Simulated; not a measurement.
B6As

```
B As
1.0
     6.13684    0.00000    0.00000
    -3.06842    5.31466    0.00000
     0.00000    0.00000   11.89481
B As
36 6
Direct
  0.89680 0.79361 0.11849
  0.56347 0.12694 0.45182
  0.23014 0.46027 0.78515
  0.89680 0.10320 0.11849
  0.56347 0.43653 0.45182
  0.23014 0.76986 0.78515
  0.51646 0.48354 0.30540
  0.18312 0.81688 0.63873
  0.84979 0.15021 0.97207
  0.51646 0.03291 0.30540
  0.18312 0.36625 0.63873
  0.84979 0.69958 0.97207
  0.96709 0.48354 0.30540
  0.63375 0.81688 0.63873
  0.30042 0.15021 0.97207
  0.69958 0.84979 0.02793
  0.36625 0.18312 0.36127
  0.03291 0.51646 0.69460
  0.15021 0.84979 0.02793
  0.81688 0.18312 0.36127
  0.48354 0.51646 0.69460
  0.15021 0.30042 0.02793
  0.81688 0.63375 0.36127
  0.48354 0.96709 0.69460
  0.76986 0.23014 0.21485
  0.43653 0.56347 0.54818
  0.10320 0.89680 0.88151
  0.76986 0.53973 0.21485
  0.43653 0.87306 0.54818
  0.10320 0.20639 0.88151
  0.46027 0.23014 0.21485
  0.12694 0.56347 0.54818
  0.79361 0.89680 0.88151
  0.20639 0.10320 0.11849
  0.87306 0.43653 0.45182
  0.53973 0.76986 0.78515
  0.33333 0.66667 0.26722
  0.00000 0.00000 0.60055
  0.66667 0.33333 0.93389
  0.33333 0.66667 0.06611
  0.00000 0.00000 0.39945
  0.66667 0.33333 0.73278
```

Space group R-3m; a cell that goes back to a database of computed crystals (as listed there, or changed since), not necessarily the ambient phase.

All numbers below come from an electronic-structure code, DFT PBEsol, scalar-relativistic, plane waves, PAW.

What will maps of the valence pseudo-density and electron localisation function show?

Answer. B–B (1.78 Å): ρ is about 0.78 e/Å³ halfway; the ELF peaks at about 0.85 between the atoms.
B–B (1.90 Å): ρ at the midpoint is about 0.65 e/Å³; the ELF peaks at about 0.80 between the atoms.

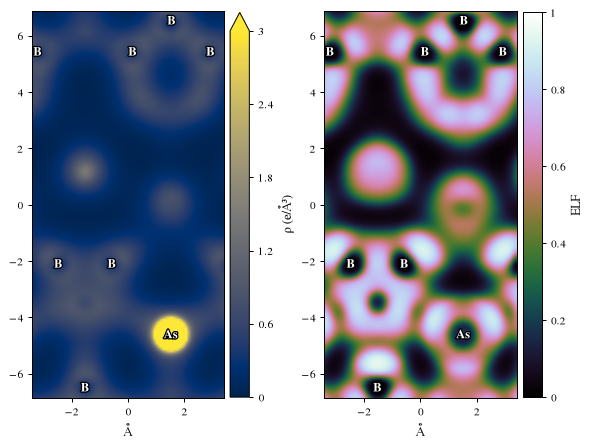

Computed valence pseudo-density and electron localisation function on the (011) plane of the conventional cell, in this order. Atoms just off the plane (B, 0.4 Å away and As, 0.7 Å away) can leave unmarked features too.

Timing: the PBEsol single point behind this (14 atoms in its input) took 5 s of wall time on 4 threads of virtual AMD Turin (Zen 5), with a peak memory of 0.61 GiB. Launch command: `dft run input.yaml --threads 4 --pin off --max-ram 10240MiB --backend cpu --events-out ev --progress --plain --runs-dir out`. The host was shared, so the time is rough. The program was a development build.
